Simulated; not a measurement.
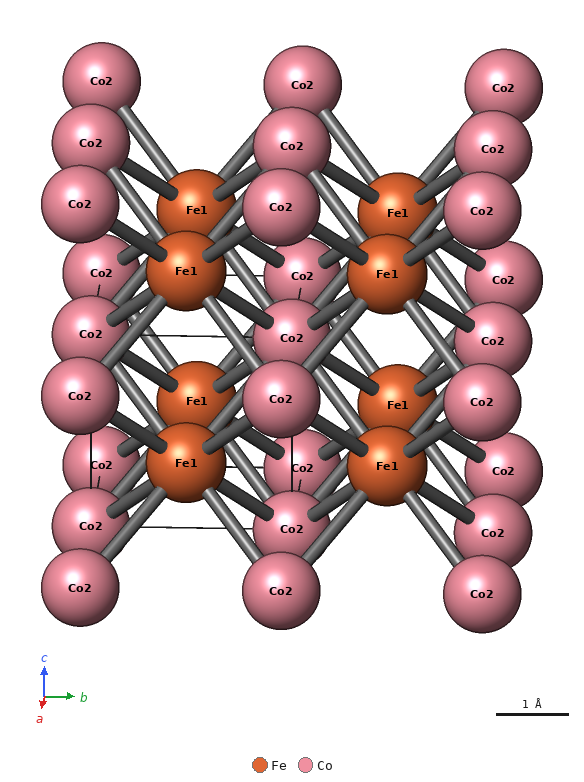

Figure 1. The structure as given in the input (ball-and-stick view of the cell of the calculation, repeated 2 × 2 × 2, seen at an oblique angle; atoms are numbered from 1 in the order of the input). Near neighbours in the crystal (not all of them lie inside the picture): Fe has 8 Co at 2.43 Å; Co has 8 Fe at 2.43 Å.

# Two runs on FeCo

System: FeCo (Pm-3m, 2 atoms in the cell).
Method of the first run: DFT, PBEsol, all-electron LAPW, scalar-relativistic; levels and slopes on a fine mesh, independent-particle optical spectra, spin-polarised.

The structure derives from an entry of the Crystallography Open Database. Text and figures count atoms from 1; the logs count them from 0 in places.

Input, the first run:
```yaml
crystal:
  lattice:
    - [2.8006688116, 0.0, 0.0]
    - [0.0, 2.8006688116, 0.0]
    - [0.0, 0.0, 2.8006688116]
  atoms:
    - { symbol: Fe, position: [0.5, 0.5, 0.5], spin: 2.7 }
    - { symbol: Co, position: [0.0, 0.0, 0.0], spin: 1.8 }
magnetization:
  spin_polarized: true
kpoints:
  mp_grid: { grid: [14, 14, 14] }
scf:
  occupations: { method: fermi_dirac, width: 0.1 }
hamiltonian:
  xc: pbesol
  pseudopotentials: { kind: all_electron, lapw: { basis_error: 0.001 } }
output:
  forces: true
  stress: true
  eigenvalues: true
  eigenstates:
    nscf_kmesh: { grid: [20, 20, 20] }
    de_dk: true
    e_range: [-14, 14]
  optics:
    e_range: [0, 30]
    de: 0.2
    sigma: 0.2
    bands: { spectra_wanted_up_to: 30 }
    nscf_kmesh: { grid: [20, 20, 20] }
    drude_damping: 0.05
checkpoint:
  write: ck
  write_wavefunctions: false
```

Command:
```bash
dft run input.yaml --threads 2 --pin off --max-ram 6144MiB --backend cpu --events-out ev --progress --plain --runs-dir out
```

Hardware: 2 threads of Intel Xeon (Granite Rapids), 192 GiB of memory available, shared host.

Output, shortened to warnings, some set-up lines, iterations and results (the first run):
```
Basis set: ecut = 325.89593877100947 eV, 257 PW (Γ), exchange–correlation at level 2
Symmetry: 48 space group operations
k-points: 120 of 2744
Initial density: superposition of atomic densities (chi_scale 0.1, normalization cell)
[...]
SCF iter   1: F=—  HF=-72486.859231 eV  |F-HF|=—  |Δ(HF+E_count)|=         —  Δρ=1.69e-2 (↑3.77e-3 ↓1.69e-2)  dr2=3.83e-2  dr2_m=1.85e-2  M=4.423 μB ∫|m|=4.488 μB  β_m=0.30  …
SCF iter   2: F=—  HF=-72486.917731 eV  |F-HF|=—  |Δ(HF+E_count)|=   5.85e-2  Δρ=1.11e-2 (↑4.69e-3 ↓1.11e-2)  dr2=8.12e-3  dr2_m=1.13e-2  M=4.430 μB ∫|m|=4.523 μB  β_m=0.60  …
SCF iter   3: F=—  HF=-72487.005475 eV  |F-HF|=—  |Δ(HF+E_count)|=   8.77e-2  Δρ=9.57e-3 (↑3.50e-3 ↓9.57e-3)  dr2=4.56e-2  dr2_m=2.17e-3  M=4.431 μB ∫|m|=4.582 μB  β_m=0.56  …
SCF iter   4: F=—  HF=-72487.001382 eV  |F-HF|=—  |Δ(HF+E_count)|=   4.09e-3  Δρ=6.72e-3 (↑1.57e-3 ↓6.72e-3)  dr2=2.00e-2  dr2_m=1.45e-3  M=4.433 μB ∫|m|=4.639 μB  β_m=0.39  …
SCF iter   5: F=—  HF=-72486.995018 eV  |F-HF|=—  |Δ(HF+E_count)|=   6.36e-3  Δρ=1.84e-3 (↑5.39e-4 ↓1.84e-3)  dr2=6.10e-4  dr2_m=2.38e-4  M=4.436 μB ∫|m|=4.641 μB  β_m=0.69  …
SCF iter   6: F=—  HF=-72486.997301 eV  |F-HF|=—  |Δ(HF+E_count)|=         —  Δρ=6.52e-4 (↑1.24e-4 ↓6.52e-4)  dr2=1.55e-4  dr2_m=1.75e-5  M=4.439 μB ∫|m|=4.643 μB  β_m=0.77  …
SCF iter   7: F=—  HF=-72486.997298 eV  |F-HF|=—  |Δ(HF+E_count)|=   3.44e-6  Δρ=4.38e-5 (↑2.53e-5 ↓4.38e-5)  dr2=1.61e-7  dr2_m=2.32e-7  M=4.440 μB ∫|m|=4.646 μB  β_m=0.84  …
SCF iter   8: F=—  HF=-72486.997299 eV  |F-HF|=—  |Δ(HF+E_count)|=   1.25e-6  Δρ=7.24e-6 (↑5.71e-6 ↓7.24e-6)  dr2=2.90e-8  dr2_m=1.30e-9  M=4.440 μB ∫|m|=4.645 μB  β_m=0.92  …
SCF iter   9: F=—  HF=-72486.997299 eV  |F-HF|=—  |Δ(HF+E_count)|=   2.67e-8  Δρ=4.93e-6 (↑7.57e-7 ↓4.93e-6)  dr2=1.03e-8  dr2_m=9.26e-10  M=4.440 μB ∫|m|=4.645 μB  β_m=0.88  …
SCF iter  10: F=—  HF=-72486.997299 eV  |F-HF|=—  |Δ(HF+E_count)|=   2.33e-9  Δρ=1.53e-6 (↑3.41e-7 ↓1.53e-6)  dr2=1.11e-9  dr2_m=7.37e-11  M=4.440 μB ∫|m|=4.645 μB  β_m=0.90  …
SCF iter  11: F=—  HF=-72486.997299 eV  |F-HF|=—  |Δ(HF+E_count)|=  2.76e-10  Δρ=2.08e-7 (↑6.18e-8 ↓2.08e-7)  dr2=2.17e-11  dr2_m=1.18e-12  M=4.440 μB ∫|m|=4.645 μB  β_m=0.83 …
SCF iter  12: F=—  HF=-72486.997299 eV  |F-HF|=—  |Δ(HF+E_count)|=  2.91e-11  Δρ=3.60e-8 (↑1.55e-8 ↓3.60e-8)  dr2=8.42e-13  dr2_m=2.17e-14  M=4.440 μB ∫|m|=4.645 μB  β_m=0.92 …
SCF iter  13: F=-72486.997299 eV  HF=-72486.997299 eV  |F-HF|=2.91e-11  |Δ(HF+E_count)|=    0.00e0  Δρ=5.55e-9 (↑4.52e-9 ↓5.55e-9)  dr2=1.17e-14  dr2_m=8.42e-16  M=4.440 μB …
SCF 1 converged in 13 iterations: F = -72486.997299 eV  dr2 = 1.17e-14
NSCF: frozen V_eff on 286 k-points
NSCF: frozen V_eff on 286 k-points
SCF converged after 13 iterations
Magnetization: 4.4397 μB (18.7199 up, 14.2801 down)
Absolute magnetization: 4.6453 μB (∫|ρ↑−ρ↓|)
Spin contamination: 0.0662 ħ² per cell (⟨S²⟩ above its minimum at these occupations)
Per-site moments (μB) at R_I (Å): [(2.741352920542104, 1.2102849678442837), (1.7869840525996672, 1.2151653344460644)]
Free energy (F): -72486.997299 eV
Harris-Foulkes:  -72486.997299 eV  (|F-HF|=2.91e-11)
Internal energy: -72486.948897 eV  (E = F + TS)
E sigma→0 (E₀):  -72486.973098 eV
Entropy (-TS):   -0.048403 eV (-24.201 meV/atom)
Fermi energy:    19.434094 eV
--- Per-component energies (eV) ---
  E_band       = -442.288822
  E_kinetic    = 73518.909198
  E_xc         = -3082.066806
  E_electrostatic = -142923.791288  (all electrons and nuclei)
  E_smearing   = -0.048403  (= −TS)
  E_closure    = 0.000000  (closes the sum)
  E_atoms      = -72468.138809  (free atoms, spherical and without spin; not in F)
  Σ components = -72486.997299   (vs F -72486.997299, Δ=0.00e0)
  Basis errors (estimates in eV, not in F): energy 2.7e-4 per atom: plane waves 2.4e-4 (1.2e-4 summed), levels above the bands 3.1e-38, relativity 8.3e-9, radial functions 3.5e-5, core shells 9.5e-9; eigenvalues (radial functions only) 1.4e-6; not estimated: angular momenta, meshes, grids; target …
--- Forces (eV/Å), atoms counted from 1 ---
  atom   1  Fe     0.00000000     0.00000000     0.00000000
  atom   2  Co    -0.00000000     0.00000000     0.00000000
  max |Σ_I F_I| component: 3.68e-30 eV/Å
--- Stress (GPa, compression-positive) ---
       -0.076637      -0.000000       0.000000
       -0.000000      -0.076637       0.000000
        0.000000       0.000000      -0.076637
  P = ⅓ Tr σ = -0.0766 GPa (-0.766 kbar)
--- Fermi surface from the table of eigenstates, both spin states counted (twice the sheets' area in a run without spin) ---
  How far the three rows differ hints at the mesh's error and does not bound it.
  reading                E - E_F (eV)   area (Å⁻²)  resistivity times mean free path along x, y, z (Ω·m²), under one mean free path over the surface
  by tetrahedra                0.0629       43.300  7.0603e-16  7.0603e-16  7.0603e-16
  by the states' slopes        0.0429       40.307  7.5847e-16  7.5847e-16  7.5847e-16
  on every second point        0.0922       40.101  7.6236e-16  7.6236e-16  7.6236e-16
```

For the second run the input was changed thus:
```diff
-    - { symbol: Fe, position: [0.5, 0.5, 0.5], spin: 2.7 }
-    - { symbol: Co, position: [0.0, 0.0, 0.0], spin: 1.8 }
-magnetization:
-  spin_polarized: true
+    - { symbol: Fe, position: [0.5, 0.5, 0.5] }
+    - { symbol: Co, position: [0.0, 0.0, 0.0] }
+  dispersion: d3bjatm
```

Predict how the results change.

The total energies belong to different models, so their difference says nothing on which is more stable or more accurate. The pressure goes from −0.08 to −23.01 GPa. On the same kind of shared host the second run took about 0.44 times as long.

Output, shortened to warnings, some set-up lines, iterations and results (the second run):
```
Basis set: ecut = 325.89593877100947 eV, 257 PW (Γ), exchange–correlation at level 2
Symmetry: 48 space group operations
k-points: 120 of 2744
Initial density: superposition of atomic densities (chi_scale 0.1, normalization cell, long waves kept (reshape's long-wave potential 0.00 eV rms))
[...]
SCF iter   1: F=—  HF=-72486.951449 eV  |F-HF|=—  |Δ(HF+E_count)|=         —  Δρ=4.98e-2  dr2=7.46e-1  ethr=2.26e-3  ⟨swp⟩=2.0  Hψ=18246  notcnv=0
SCF iter   2: F=—  HF=-72495.397291 eV  |F-HF|=—  |Δ(HF+E_count)|=    8.45e0  Δρ=3.27e-1  dr2=3.43e1  ethr=2.26e-3  ⟨swp⟩=2.9  Hψ=8204  notcnv=0  recentre
SCF iter   3: F=—  HF=-72486.783594 eV  |F-HF|=—  |Δ(HF+E_count)|=    8.61e0  Δρ=3.72e-2  dr2=4.35e-1  ethr=2.26e-3  ⟨swp⟩=2.9  Hψ=8078  notcnv=0
SCF iter   4: F=—  HF=-72486.703989 eV  |F-HF|=—  |Δ(HF+E_count)|=   7.96e-2  Δρ=1.19e-2  dr2=4.13e-2  ethr=1.25e-4  ⟨swp⟩=2.0  Hψ=12863  notcnv=0
SCF iter   5: F=—  HF=-72486.699833 eV  |F-HF|=—  |Δ(HF+E_count)|=   4.16e-3  Δρ=7.06e-3  dr2=1.54e-2  ethr=1.25e-4  ⟨swp⟩=2.0  Hψ=7507  notcnv=0
[... 5 lines ...]
SCF iter  11: F=—  HF=-72486.698138 eV  |F-HF|=—  |Δ(HF+E_count)|=  1.31e-10  Δρ=2.72e-6  dr2=2.39e-9  ethr=8.42e-12  ⟨swp⟩=2.1  Hψ=7521  notcnv=0
SCF iter  12: F=—  HF=-72486.698138 eV  |F-HF|=—  |Δ(HF+E_count)|=  2.33e-10  Δρ=5.90e-7  dr2=9.65e-11  ethr=7.24e-12  ⟨swp⟩=2.0  Hψ=7507  notcnv=0
SCF iter  13: F=—  HF=-72486.698138 eV  |F-HF|=—  |Δ(HF+E_count)|=  1.02e-10  Δρ=3.89e-7  dr2=4.90e-11  ethr=1.06e-12 (applied; sched 1.00e-12)  ⟨swp⟩=2.0  Hψ=7507  notcnv=0
SCF iter  14: F=-72486.698138 eV  HF=-72486.698138 eV  |F-HF|=2.91e-11  |Δ(HF+E_count)|=  1.02e-10  Δρ=3.61e-8  dr2=4.25e-13  ethr=1.06e-12 (applied; sched 1.00e-12)  …
SCF 1 converged in 14 iterations: F = -72486.698138 eV  dr2 = 4.25e-13
NSCF: frozen V_eff on 286 k-points
NSCF: frozen V_eff on 286 k-points
SCF converged after 14 iterations
Free energy (F): -72486.698138 eV
Harris-Foulkes:  -72486.698138 eV  (|F-HF|=2.91e-11)
Internal energy: -72486.474030 eV  (E = F + TS)
E sigma→0 (E₀):  -72486.586084 eV
Entropy (-TS):   -0.224108 eV (-112.054 meV/atom)
Fermi energy:    18.903320 eV
--- Per-component energies (eV) ---
  E_band       = -442.387249
  E_kinetic    = 73509.764557
  E_xc         = -3078.394228
  E_electrostatic = -142917.201625  (all electrons and nuclei)
  E_disp       = -0.642734  (pairwise vdW)
  E_smearing   = -0.224108  (= −TS)
  E_closure    = 0.000000  (closes the sum)
  E_atoms      = -72468.138809  (free atoms, spherical and without spin; not in F)
  Σ components = -72486.698138   (vs F -72486.698138, Δ=0.00e0)
  Basis errors (estimates in eV, not in F): energy 2.6e-4 per atom: plane waves 2.3e-4 (1.2e-4 summed), levels above the bands 6.8e-36, relativity 2.1e-8, radial functions 2.8e-5, core shells 8.8e-9; eigenvalues (radial functions only) 1.4e-6; not estimated: angular momenta, meshes, grids; target …
--- Forces (eV/Å), atoms counted from 1 ---
  atom   1  Fe    -0.00000000    -0.00000000    -0.00000000
  atom   2  Co    -0.00000000     0.00000000     0.00000000
  max |Σ_I F_I| component: 6.71e-30 eV/Å
--- Stress (GPa, compression-positive) ---
      -23.007402      -0.000000       0.000000
        0.000000     -23.007402       0.000000
        0.000000       0.000000     -23.007402
  P = ⅓ Tr σ = -23.0074 GPa (-230.074 kbar)
--- Fermi surface from the table of eigenstates, both spin states counted (twice the sheets' area in a run without spin) ---
  How far the three rows differ hints at the mesh's error and does not bound it.
  reading                E - E_F (eV)   area (Å⁻²)  resistivity times mean free path along x, y, z (Ω·m²), under one mean free path over the surface
  by tetrahedra               -0.0116       97.922  3.1220e-16  3.1220e-16  3.1220e-16
  by the states' slopes       -0.0172       97.682  3.1297e-16  3.1297e-16  3.1297e-16
  on every second point       -0.0004       86.621  3.5293e-16  3.5293e-16  3.5293e-16
```

The two runs side by side:

| quantity | the first run | the second run |
| --- | --- | --- |
| outcome | converged | converged |
| free energy per atom (eV) | −36243.4986 | −36243.3491 |
| energy per atom, smearing taken to zero (eV) | −36243.4865 | −36243.2930 |
| net moment of the cell (μB) | 4.44 | – |
| absolute moment of the cell (μB) | 4.65 | – |
| pressure (GPa) | −0.08 | −23.01 |
| largest force (eV/Å) | 0.000 | 0.000 |
| irreducible k-points | 120 | 120 |
| plane waves at Γ | 257 | 257 |
| wall time (shared host) | 97 s | 43 s |

For both runs: Warnings: the optical spectrum is taken on partly filled bands. For the second run: These settings are looser than, or depart from, a standard set-up, so the numbers are not reference values for this system. The run has no spin polarisation, so a magnetic state may lie lower.
